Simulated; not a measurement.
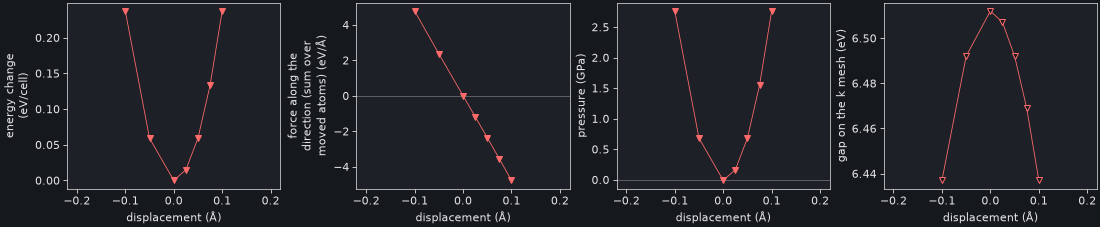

The picture above shows the energy change, force along the direction (sum over moved atoms), pressure and gap on the k mesh against displacement for SiO₂, space group P4_2/mnm (No. 136).

Starting cell:
```xyz
6
Lattice="4.1854 0.0000 0.0000 0.0000 4.1854 0.0000 0.0000 0.0000 2.6687" Properties=species:S:1:pos:R:3 pbc="T T T"
Si    2.0927    2.0927    1.3344
Si    0.0000    0.0000    0.0000
O     2.9042    2.9042    0.0000
O     0.8115    3.3739    1.3344
O     1.2812    1.2812    0.0000
O     3.3739    0.8115    1.3344
```

How it was computed, with an electronic-structure code: all atoms of one element of a crystal moved along a line, all else fixed, by plane-wave density functional theory with PAW datasets, free energies less that of the undisturbed cell, pressure positive in compression; scalar-relativistic. Level: r2SCAN, no spin polarisation.

wave cutoff 500 eV; k mesh 6×6×8; occupations Gaussian; smearing width 0.05 eV; k shift (0, 0, 0) (mesh steps); start relaxed; moved element Si; direction (0, 0, −1) (Cartesian unit vector).

The points at displacement −0.15, −0.05, 0.1 and 0.2 follow from computed ones by symmetry.

The points at displacement −0.200 Å, −0.150 Å, 0.125 Å, 0.150 Å, 0.175 Å and 0.200 Å are left out of the plot. What values does the calculation give there?

| displacement (Å) | energy change (eV/cell) | force along the direction (sum over moved atoms) (eV/Å) | pressure (GPa) | gap on the k mesh (eV) |
| --- | --- | --- | --- | --- |
| −0.200 | 0.9662 | 9.9 | 11.2 | 6.250 |
| −0.150 | 0.5377 | 7.3 | 6.3 | 6.353 |
| 0.125 | 0.3718 | −6.0 | 4.3 | 6.398 |
| 0.150 | 0.5377 | −7.3 | 6.3 | 6.353 |
| 0.175 | 0.7355 | −8.6 | 8.5 | 6.303 |
| 0.200 | 0.9662 | −9.9 | 11.2 | 6.250 |

Timing: 9 of the runs behind this (r2SCAN single point; inputs of 6 atoms) took 4.7 to 5.7 s of wall time each (median 5.4 s), on 1 to 2 threads of Intel Xeon 6975P-C (Granite Rapids) or virtual AMD Turin (Zen 5). Launch command of the longest: `dft run input.yaml --threads 1 --pin off --max-ram 2560MiB --backend cpu --events-out ev --progress --plain --runs-dir out`. The hosts were shared with other jobs. The program was a development build.
